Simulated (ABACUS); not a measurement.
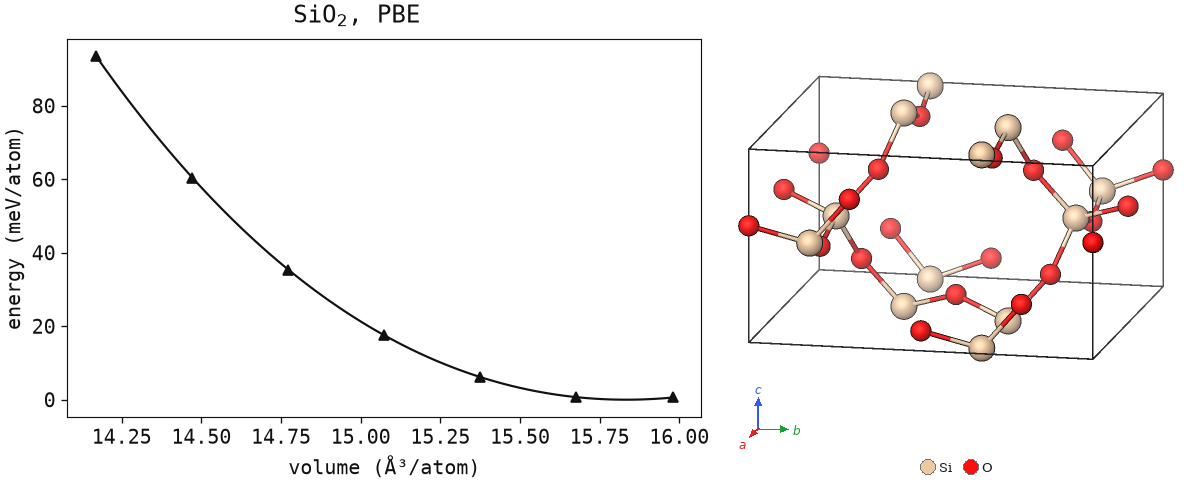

The figure shows the energy against volume for SiO₂, space group Ama2 (No. 40). The conventional cell is drawn beside the plot.

Cell as given: a = 8.277 Å, b = 5.055 Å, c = 5.055 Å, α = 121.21°, β = 90.00°, γ = 90.00°; 12 atoms.

How it was computed, with ABACUS 3.10.1: DFT in plane waves or numerical atomic orbitals with pseudopotentials, no spin polarisation; energies at scaled volumes of the given cell, shape and fractions fixed, counted from the fit's minimum, third-order Birch-Murnaghan fit. Level: PBE.

k mesh 4×6×6; occupations Fermi–Dirac; smearing width 0.05 eV; potentials PseudoDojo NC SR 0.4.1 PBE standard; wave cutoff 1361 eV; density cutoff 5442 eV; program settings basis DZP.

**How stiff is the solid, and where is its volume at rest?**

A third-order Birch–Murnaghan fit gives V0 = 15.83 Å³/atom, B0 = 142 GPa and B′ = 4.1.

Note: home made orbitals; shape and atomic fractions are frozen while scaling, which makes layered, chain and framework solids too stiff.

The computed values:

```
volume (Å³/atom)  energy (meV/atom)
           14.17              93.44
           14.47              60.45
           14.77              35.38
           15.07              17.51
           15.38               6.14
           15.68               0.69
           15.98               0.59
```

Run times: 8 timed runs behind this (PBE equation of state; inputs of 12 atoms) needed 13 s to 1.9 min of wall time each (median 18 s), on 4 MPI ranks of Intel Xeon 6975P-C (Granite Rapids). Launch command: `OMP_NUM_THREADS=1 mpirun -np 4 abacus > log`. The hosts were shared with other jobs, which can slow a run.
